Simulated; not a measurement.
Crystal: NbTe2, the end point of a relaxation with the program, DFT PBE, scalar-relativistic, plane waves, PAW.

```cif
data_structure
_symmetry_space_group_name_H-M 'P-3m1'
_symmetry_Int_Tables_number 164
_cell_length_a 3.6841
_cell_length_b 3.6841
_cell_length_c 7.3101
_cell_angle_alpha 90.000
_cell_angle_beta 90.000
_cell_angle_gamma 120.000
_cell_volume 85.92
loop_
_atom_site_label
_atom_site_type_symbol
_atom_site_symmetry_multiplicity
_atom_site_Wyckoff_symbol
_atom_site_fract_x
_atom_site_fract_y
_atom_site_fract_z
_atom_site_occupancy
Nb1 Nb 1 a 0.00000 0.00000 0.00000 1
Te1 Te 2 d 0.66667 0.33333 0.74797 1
```

> What does its first Brillouin zone look like, and which path through it is standard?

It has a primitive hexagonal lattice (hP; extended symbol hP2). The zone is a hexagonal prism in its combinatorial type: 8 faces (6 with 4 edges, 2 with 6 edges), 18 edges, 12 vertices. Path: Γ–M–K–Γ–A–L–H–A | L–M | H–K.

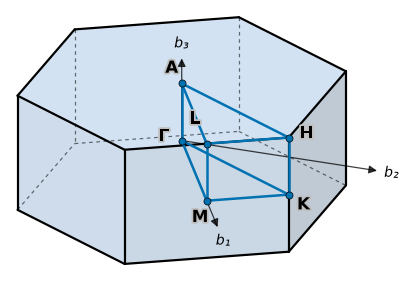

Labels and path follow the convention of Hinuma et al. (2017), as computed by seekpath; the arrows show the directions of the reciprocal primitive vectors b₁, b₂, b₃, in which coordinates are given; lengths include the factor 2π.

```tsv
point	k₁	k₂	k₃	length of k (1/Å)
Γ	0	0	0	0.000
A	0	0	1/2	0.430
K	1/3	1/3	0	1.137
H	1/3	1/3	1/2	1.216
M	1/2	0	0	0.985
L	1/2	0	1/2	1.074
```

Time and hardware: a run of the PBE cell relaxation behind this (3 atoms in its input) took 5.2 min on one thread (processor not recorded). The program was a development build.
